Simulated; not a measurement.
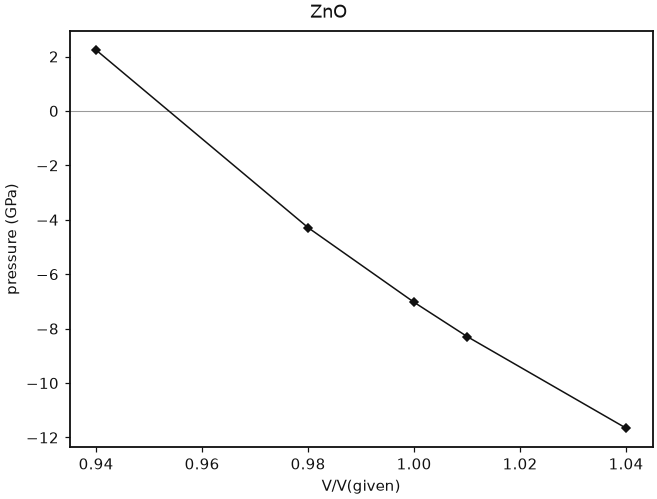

Plotted: pressure against V/V(given) for ZnO, space group P6_3mc (No. 186).

Structure:
```cif
data_structure
_symmetry_space_group_name_H-M 'P 1'
_symmetry_Int_Tables_number 1
_cell_length_a 3.2494
_cell_length_b 3.2494
_cell_length_c 5.2038
_cell_angle_alpha 90.000
_cell_angle_beta 90.000
_cell_angle_gamma 120.000
_cell_volume 47.58
loop_
_atom_site_label
_atom_site_type_symbol
_atom_site_fract_x
_atom_site_fract_y
_atom_site_fract_z
_atom_site_occupancy
Zn1 Zn 0.33333 0.66667 0.00000 1
Zn2 Zn 0.66667 0.33333 0.50000 1
O1 O 0.33333 0.66667 0.38210 1
O2 O 0.66667 0.33333 0.88210 1
```

How it was computed, with an electronic-structure code: periodic Kohn-Sham DFT of a crystal at fixed atoms, scaled to the stated factor times the given cell; pressure positive in compression. Level: LDA.

```
       setting             value
        method  all-electron PAW
    relativity            scalar
        k mesh             8×8×5
   occupations       Fermi–Dirac
smearing width           0.01 eV
       nucleus          Gaussian
```

V(given) is 11.90 Å³/atom.

From this curve and the settings, what does the calculation give for the largest field gradient Vzz at the same points?

The largest field gradient Vzz falls from 0.776 1e21 V/m² at V/V(given) 0.94 to 0.682 1e21 V/m² at 1.04.

```
V/V(given)  largest field gradient Vzz (1e21 V/m²)
      0.94                                   0.776
      0.98                                   0.736
      1.00                                   0.717
      1.01                                   0.708
      1.04                                   0.682
```

Keep in mind: the atomic fractions, and in a volume scan the shape, are frozen while scaling, which makes layered, chain and framework solids too stiff.

Timing: 5 timed runs behind this (inputs of 4 atoms) needed 21 to 60 s of wall time each (median 22 s), on one thread of Arm Neoverse V1. Launch command: `dft run input.yaml --threads 1 --pin off --max-ram 4096MiB --backend cpu --events-out ev --progress --plain --runs-dir out`. The hosts were shared with other jobs. The program was a development build.
